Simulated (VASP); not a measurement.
System LiB (space group P6_3/mmc, No. 194); source of the atomic positions: a cell listed in the Materials Project, as set up for an electronic-structure calculation.

```
CELL_PARAMETERS angstrom
4.00970 0.00000 0.00000
-2.00485 3.47251 0.00000
0.00000 0.00000 3.09538
ATOMIC_POSITIONS crystal
B 0.00000 0.00000 0.75000
B 0.00000 0.00000 0.25000
Li 0.66667 0.33333 0.75000
Li 0.33333 0.66667 0.25000
```

Describe how the polyhedra about Li are linked (bonds: B–Li below 2.5 Å).

Li: LiB3 triangle, sharing corners with six neighbours.

They form layers of corner-sharing triangles parallel to (001).

Centre to centre across a shared corner: 4.01 Å.

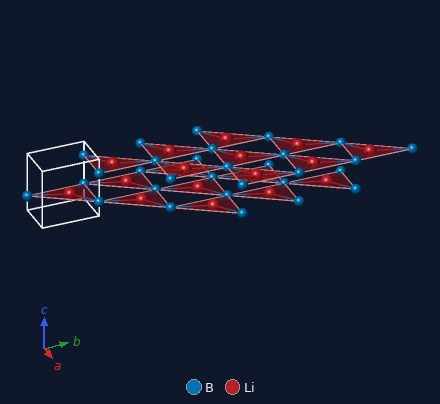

Polyhedra are drawn about Li (bonds: B–Li below 2.5 Å); other atoms are plain spheres.

The PBE single point behind this (4 atoms in its input) took 16 s (wall time) on one MPI rank of AMD EPYC 9R45 (Zen 5). Command: `mpirun -np 1 vasp_std > vasp.out`. The host was shared with other jobs, which can slow a run.
